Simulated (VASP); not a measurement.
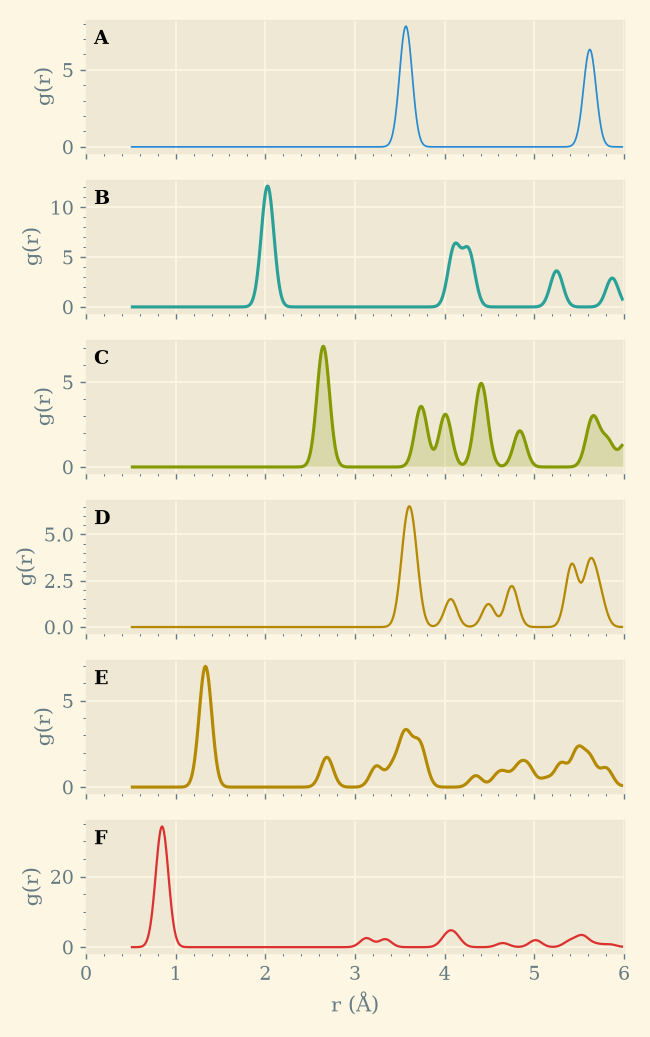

Element-resolved g(r), computed from the atomic positions of CoH₄Cl₂O₂, each distance broadened by a Gaussian of σ = 0.07 Å. Structure used: an entry of the Crystallography Open Database, as set up for an electronic-structure calculation.

```xyz
18
Lattice="7.2789 0.0000 0.0000 0.0000 8.5533 0.0000 -0.4707 0.0000 3.5374" Properties=species:S:1:pos:R:3 pbc="T T T"
Co    0.0000    0.0000    0.0000
Cl    5.3436    0.0000    1.5628
Cl    1.4645    0.0000    1.9746
O     3.6395    2.2427    0.0000
O     3.6395    6.3106    0.0000
H     4.0009    1.7107    0.5660
H     2.8073    1.7107    2.9714
H     2.8073    6.8426    2.9714
H     4.0009    6.8426    0.5660
Co    3.6395    4.2767    0.0000
Cl    1.7042    4.2767    1.5628
Cl    5.1040    4.2767    1.9746
O     0.0000    6.5193    0.0000
O     0.0000    2.0340    0.0000
H     0.3614    5.9873    0.5660
H     6.4467    5.9873    2.9714
H     6.4467    2.5660    2.9714
H     0.3614    2.5660    0.5660
```

Which pair of elements belongs to which panel?

panel A is Co–Co (first distance 3.57 Å); panel B is Co–O (first distance 2.03 Å); panel C is Co–H (first distance 2.65 Å); panel D is O–O (first distance 3.57 Å); panel E is H–H (first distance 1.34 Å); panel F is O–H (first distance 0.86 Å).

Tabulate the first and second shells, merging distances less than 0.12 Å apart and averaging over sites.

| pair | first shell (Å) | neighbours in it | second shell (Å) | neighbours in the second |
| --- | --- | --- | --- | --- |
| Co–Co | 3.57 | 2 Co per Co | 5.62 | 4 |
| Co–O | 2.03 | 2 O per Co | 4.11 | 4 |
| Co–H | 2.65 | 4 H per Co | 3.74 | 4 |
| O–O | 3.57–3.65 | 4 O per O | 4.07 | 1 |
| H–H | 1.34 | 1 H per H | 2.69 | 1 |
| O–H | 0.86 | 2 H per O | 3.13 | 2 |

The PBE single point behind this (9 atoms in its input) took 8.2 min of wall time on one MPI rank of AMD EPYC 9R45 (Zen 5). Command: `mpirun -np 1 vasp_std > vasp.out`. The host was shared with other jobs, which can slow a run.
